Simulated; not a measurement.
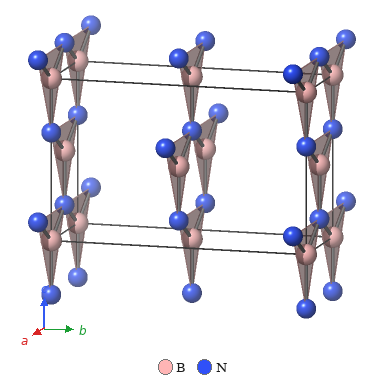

System: BN, space group Fmm2 (No. 42). The picture shows the conventional cell.

Starting cell:
```cif
data_structure
_symmetry_space_group_name_H-M 'P 1'
_symmetry_Int_Tables_number 1
_cell_length_a 4.0965
_cell_length_b 2.4999
_cell_length_c 3.6960
_cell_angle_alpha 80.251
_cell_angle_beta 36.974
_cell_angle_gamma 62.775
_cell_volume 18.83
loop_
_atom_site_label
_atom_site_type_symbol
_atom_site_fract_x
_atom_site_fract_y
_atom_site_fract_z
_atom_site_occupancy
B1 B 0.00008 0.00008 0.99992 1
N1 N 0.66662 0.66662 0.33338 1
```

Computed with an electronic-structure code: infrared-active and silent optical phonons at the zone centre of an insulator with atoms at rest in the given cell, intensity summed over the level, zero macroscopic field, imaginary frequencies are negative; PAW. Level: r2SCAN, no spin polarisation.

wave cutoff 500 eV; k mesh 12×12×12; occupations fixed; pressure 0 GPa.

What does the calculation give for the infrared spectrum of the zone-centre phonons?

The strongest infrared line is at 1370.4 cm⁻¹, followed by 1370.2 (100 % of it) and 780.0 (6 % of it).

```
frequency (cm⁻¹)  infrared ((D/Å)²/amu)
           780.0                    1.7
          1370.2                   27.8
          1370.4                   27.9
```

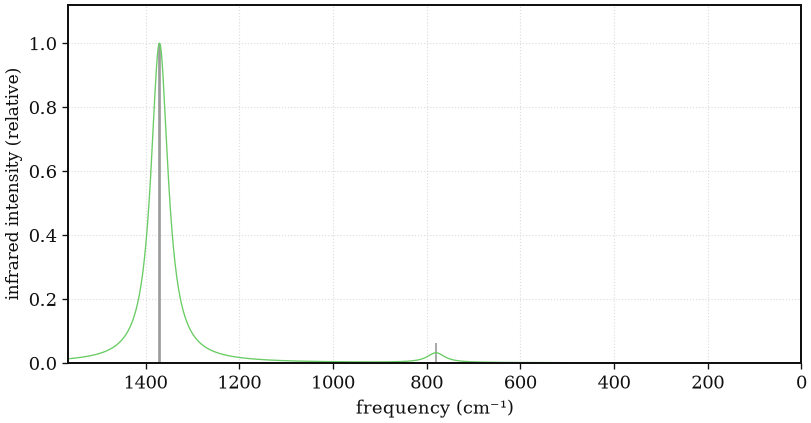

Lines are broadened by Lorentzians of 45 cm⁻¹ full width; the spectrum is scaled to its strongest line. These are zero-field (TO) frequencies; inactive modes don't show.

The r2SCAN phonon run behind this took 3.4 min of wall time on one thread of AMD EPYC 9R45 (Zen 5), with a peak memory of 1.4 GiB. Command: `dft run input.yaml --threads 1 --pin off --max-ram 3072MiB --backend cpu --events-out ev --progress --plain --runs-dir out`. The host was shared, and the program was a development build.
